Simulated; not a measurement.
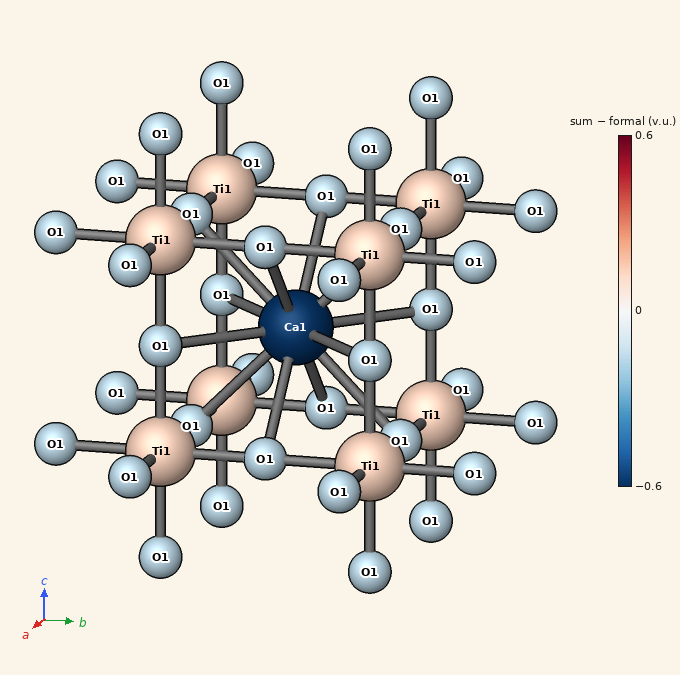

Atoms of CaTiO$_{3}$ in space group Pm-3m coloured by their computed bond-valence sum less the size of their formal valence (view slightly off an axis).

Bond valence s = exp((R0 − d)/b), R0 fitted to published crystal structures with b = 0.37 Å; R0 in Å: Ca2+–O 1.950; Ti4+–O 1.801.

Source of the atomic positions: coordinates from a relaxation with the program, DFT PBE, scalar-relativistic, plane waves, PAW.

```
CELL_PARAMETERS angstrom
3.88210 0.00000 0.00000
0.00000 3.88210 0.00000
0.00000 0.00000 3.88210
ATOMIC_POSITIONS crystal
Ca 0.50000 0.50000 0.50000
Ti 0.00000 0.00000 0.00000
O 0.00000 0.00000 0.50000
O 0.00000 0.50000 0.00000
O 0.50000 0.00000 0.00000
```

Site labels: Ca1 at 0.500, 0.500, 0.500; Ti1 at 0.000, 0.000, 0.000; O1 at 0.000, 0.000, 0.500.

Which site departs most from its formal valence?

Ca1, whose sum is 1.41 against 2: it is underbonded, its bonds being long for the ion.

Give the sums of all sites.

| site | x, y, z | formal valence | bond-valence sum | difference |
| --- | --- | --- | --- | --- |
| Ca1 | 0.500, 0.500, 0.500 | +2 | 1.41 | -0.59 |
| Ti1 | 0.000, 0.000, 0.000 | +4 | 4.13 | 0.13 |
| O1 | 0.000, 0.000, 0.500 | −2 | 1.85 | -0.15 |

Is the structure strained by this measure?

The global instability index (root mean square of the differences over all atoms) is 0.29 v.u.: above 0.2, which by the usual rule of thumb marks a strained structure, or a parameter that doesn't suit the bond. Cells relaxed with PBE tend to have slightly long bonds, which would lower such sums; a cell held at other lengths needn't follow.

Timing: a run of the PBE cell relaxation behind this (5 atoms in its input) took 28 s (wall time) on one thread (processor not recorded). The program was a development build.
